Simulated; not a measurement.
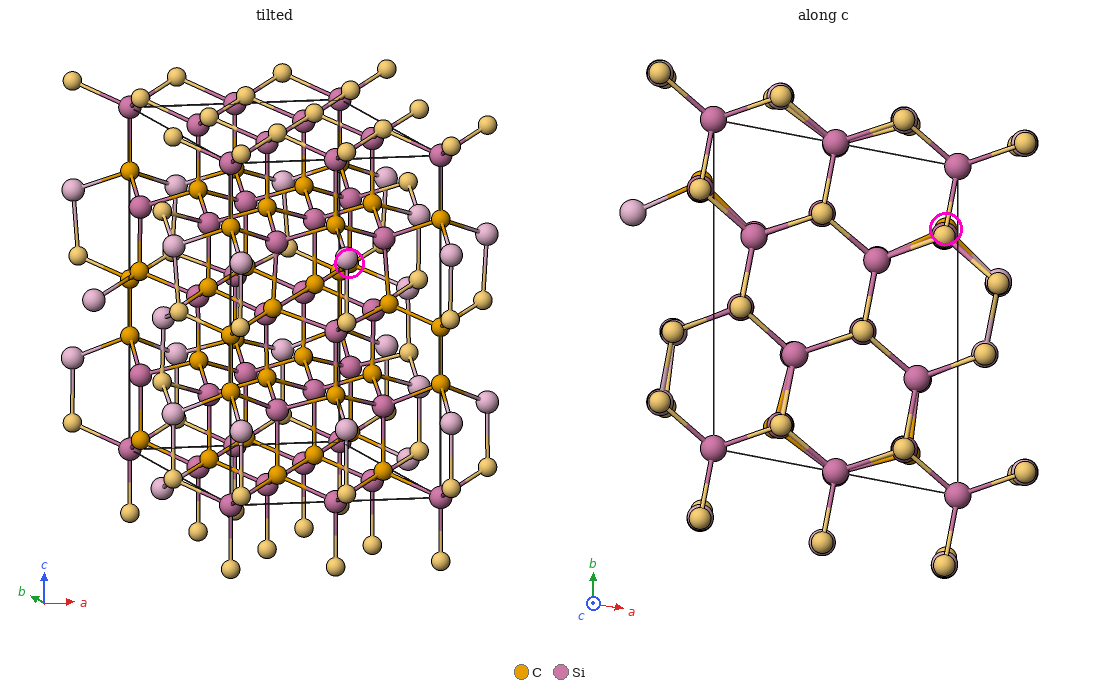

This ball-and-stick model is shown slightly off an axis and along the c axis. The cell (the run's own, in a reduced setting) is outlined; an atom on or near a face, edge or corner is repeated at each equivalent position. The first bonded neighbours in the surrounding cells are also shown, in fainter colours.

The cell is given by a = 6.15 Å, b = 8.14 Å, c = 10.10 Å, α = 90.00°, β = 90.00°, γ = 100.89°.

Bonding distances used: C–C up to 1.76 Å, C–Si up to 2.17 Å (cut-off distances).

The composition is Si₂₃C₂₅.

### What does the coordination shell of Si look like?

Four C in a distorted tetrahedral arrangement at about 1.9 to 2.0 Å.

### What extended units do the bonds make?

The bonds build a three-dimensional framework.

Provenance: a structure as deposited in the Crystallography Open Database, repeated into a supercell with a point defect put in. The atoms were relaxed in a fixed cell with DFT, PBE, plane-wave PAW, scalar-relativistic.

The run behind this (48 atoms in its input) took 13 min on one thread of Arm Neoverse V1, with a peak memory of 1.3 GiB. The host was shared, so the time is rough. The program was a development build.
